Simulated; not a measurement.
The coordinates of a crystal:

```
CELL_PARAMETERS angstrom
5.67096 0.00000 -3.40266
-2.86774 -4.92985 -3.35949
-2.86774 4.92985 -3.35949
ATOMIC_POSITIONS crystal
C 0.47994 0.22997 0.72911
C 0.71168 0.96348 0.71174
C 0.96338 0.71183 0.71178
C 0.47900 0.47910 0.47903
C 0.22989 0.48002 0.72909
C 0.72911 0.23001 0.47999
C 0.97766 0.97776 0.47864
C 0.47992 0.72916 0.22989
C 0.22987 0.72916 0.47994
C 0.72910 0.48005 0.22994
C 0.98924 0.24691 0.24684
C 0.47859 0.97774 0.97766
C 0.24679 0.98926 0.24678
C 0.71172 0.71183 0.96342
C 0.97765 0.47867 0.97767
C 0.24679 0.24685 0.98920
C 0.63952 0.13943 0.63956
C 0.87969 0.87982 0.62707
C 0.13934 0.63966 0.63958
C 0.64689 0.39739 0.39731
C 0.39727 0.39736 0.64688
C 0.90114 0.15373 0.40336
C 0.15360 0.90118 0.40330
C 0.63955 0.63966 0.13937
C 0.39724 0.64692 0.39726
C 0.90113 0.40337 0.15364
C 0.13808 0.13822 0.13814
C 0.62698 0.87979 0.87972
C 0.40328 0.90118 0.15360
C 0.87970 0.62714 0.87975
C 0.15359 0.40335 0.90110
C 0.40332 0.15368 0.90111
O 0.00000 0.00000 0.00000
```

Q: Characterise the structure given above.

A: This is C32O. Counting shared atoms by their share gives 32 C, 1 O, or 33 atoms. Each O has one C at 1.40 Å. The contacts within bonding distance build C32O layers parallel to (111).

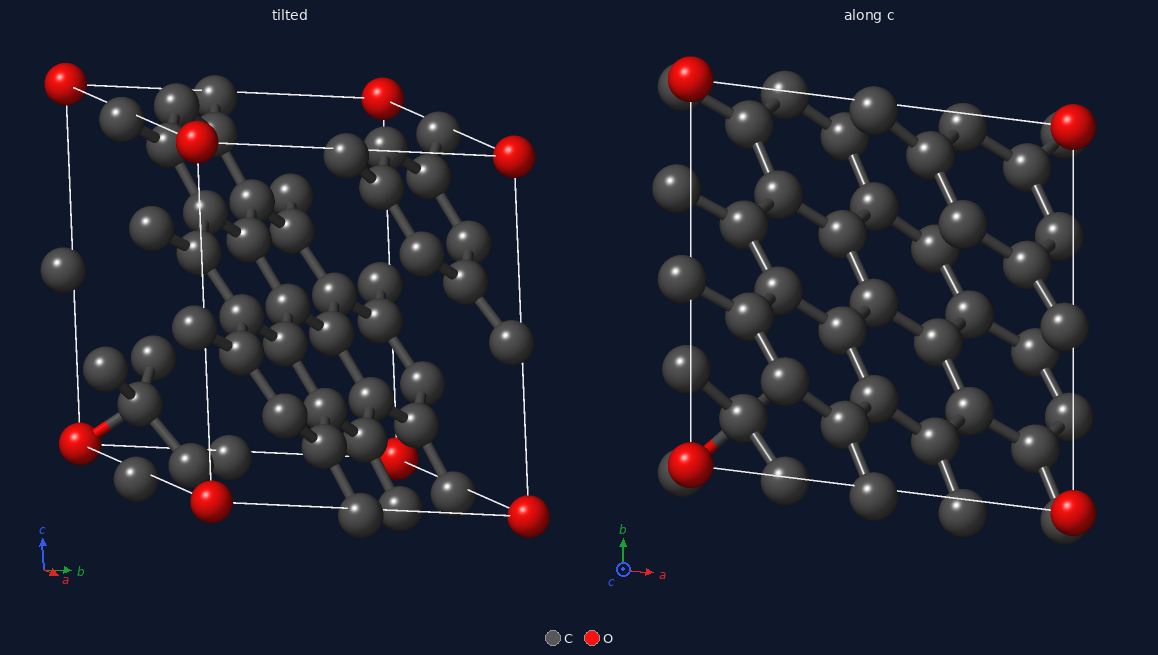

Crystal structure, ball-and-stick style, seen slightly off an axis and along the c axis. The frame is the simulation cell; atoms at its boundary are shown with their periodic copies. Colours: carbon dark grey, oxygen red.

The structure comes from a structure listed in the Materials Project, repeated into a supercell with a point defect put in. Later steps of the study changed the cell or its atoms. The atoms were relaxed in a fixed cell with the program, DFT PBE+D3(BJ), scalar-relativistic, plane waves, PAW.

A run of the PBE+D3(BJ) relaxation behind this (33 atoms in its input) took 14 s (wall time) on 4 threads of AMD EPYC 9R45 (Zen 5), with a peak memory of 0.88 GiB. The command was `dft run input.yaml --threads 4 --pin off --max-ram 8192MiB --backend cpu --events-out ev --progress --plain --runs-dir out`. The host was shared with other jobs. The program was a development build.
